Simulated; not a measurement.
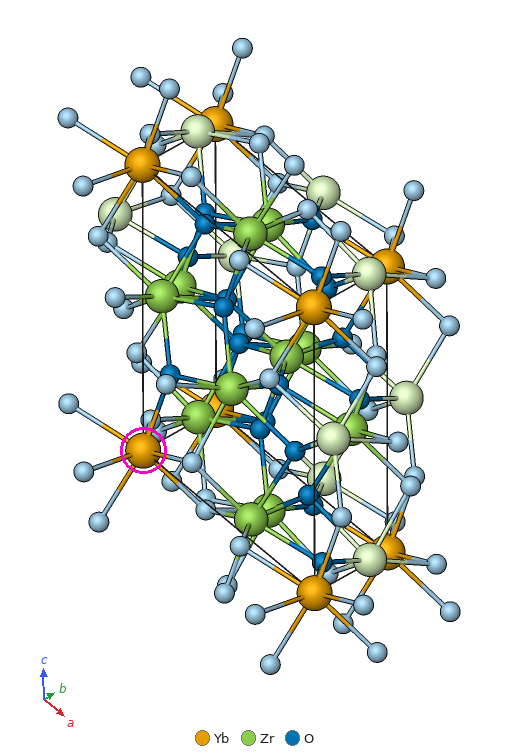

Crystal structure, ball-and-stick style, seen slightly off an axis. Atoms at the boundary of the simulation cell (the box) are drawn once for each face, edge or corner they touch. The first bonded neighbours in the surrounding cells are also shown, in fainter colours.

The cell is given by a = 6.817 Å, b = 7.376 Å, c = 7.376 Å, α = 90.58°, β = 116.25°, γ = 116.25°.

The composition is YbZr7O16.

Question: To which atoms is each Zr bonded?

Answer: Each Zr has seven O at about 2.0 to 2.3 Å. Some metal-metal contacts may not be counted.

Question: What is the environment of the ringed atom?

Answer: It is the only ytterbium atom in the cell, bonded to seven O at about 2.2 to 2.3 Å.

Question: How do the bonded atoms link up through the crystal?

Answer: The bonds build a three-dimensional framework.

Provenance: a structure listed in the Materials Project, repeated into a supercell with a point defect put in. The atoms were relaxed in a fixed cell with the program, DFT PBE+U, scalar-relativistic, plane waves, PAW.

Timing: the PBE+U relaxation behind this (24 atoms in its input) took 1.9 min (wall time) on 8 threads of Arm Neoverse V1, with a peak memory of 1.6 GiB. The host was shared, so the time is rough. The program was a development build.
